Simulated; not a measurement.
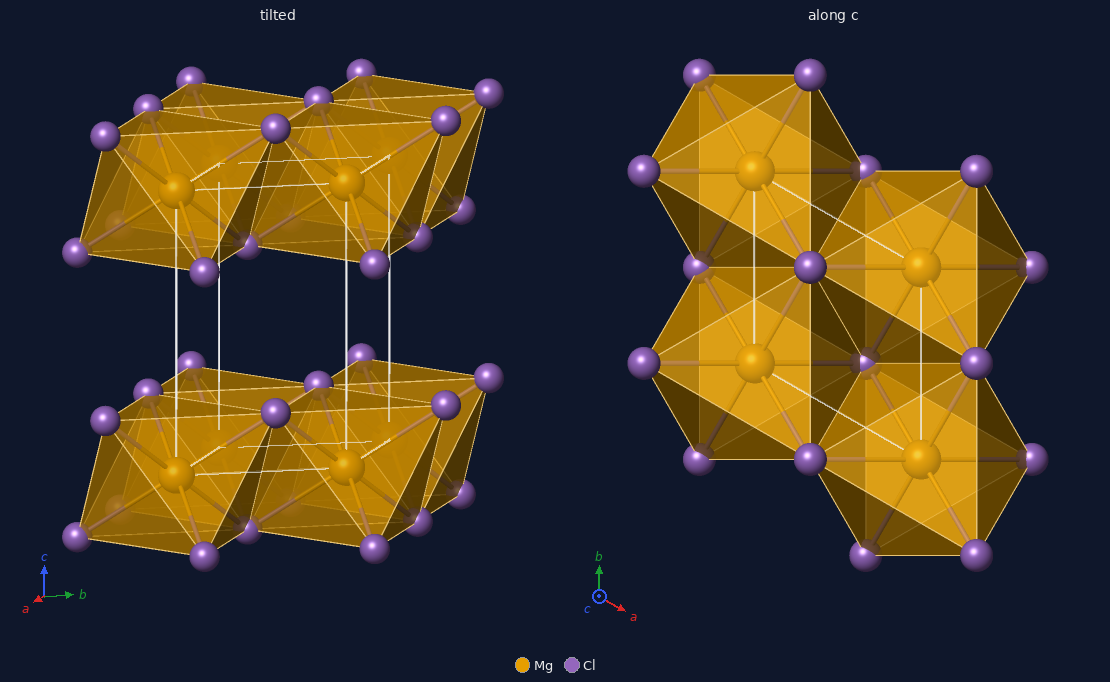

We look at a polyhedral model of the crystal slightly off an axis and along the c axis. The conventional unit cell is outlined; an atom on or near a face, edge or corner is repeated at each equivalent position. A few atoms beyond the faces are included.

Give a description of the structure.

The formula is MgCl₂. Space group: P-3m1 (No. 164). Lattice: primitive hexagonal. Its structure type: cadmium iodide (CdI₂, 1T) type. With Z = 1, the cell contains 1 Mg, 2 Cl. The polyhedra are MgCl6 octahedra; they share edges. The coordination shell of Mg holds six Cl in an octahedral arrangement. The neighbours of Cl are three Mg in a trigonal pyramidal arrangement. The bonds build MgCl2 layers parallel to (001).

Its origin is a structure as deposited in the Crystallography Open Database. The atoms were relaxed in a fixed cell with DFT PBE+D3(BJ), scalar-relativistic, plane waves, PAW.

Run time: the PBE+D3(BJ) relaxation behind this (3 atoms in its input) took 6 s of wall time on one thread of Arm Neoverse V1. The host was shared with other jobs. The program was a development build.
